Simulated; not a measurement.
Al

```
CELL_PARAMETERS angstrom
4.04961 0.00000 0.00000
0.00000 4.04961 0.00000
0.00000 0.00000 4.04961
ATOMIC_POSITIONS crystal
Al 0.00000 0.00000 0.00000
Al 0.50000 0.50000 0.00000
Al 0.50000 0.00000 0.50000
Al 0.00000 0.50000 0.50000
```

Space group Fm-3m.

The calculation used Kohn-Sham DFT of a periodic cell, PBEsol, built-in PAW.

Question: Predict the valence pseudo-density and electron localisation function between the atoms.

Answer: Al–Al (2.86 Å): ρ at the midpoint is about 0.2 e/Å³; the ELF peaks at about 0.65 between the atoms.

Question: Does the calculation give a band gap?

Answer: It has no gap at the Fermi level at this level of theory.

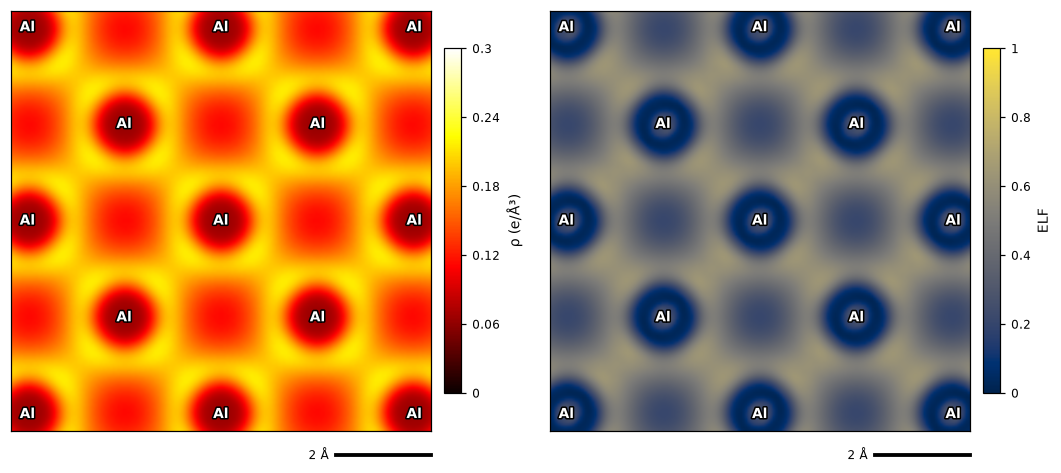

Computed valence pseudo-density and electron localisation function on the (010) plane of the conventional cell, in this order. 

Core electrons are frozen (PAW), and the valence fields are smoothed inside the atomic spheres.

Timing: a run of the PBEsol single point behind this needed 1.8 s of wall time on one thread of Intel Xeon at 2.3 GHz, with a peak memory of 0.3 GiB. The host was shared, and the program was a development build.
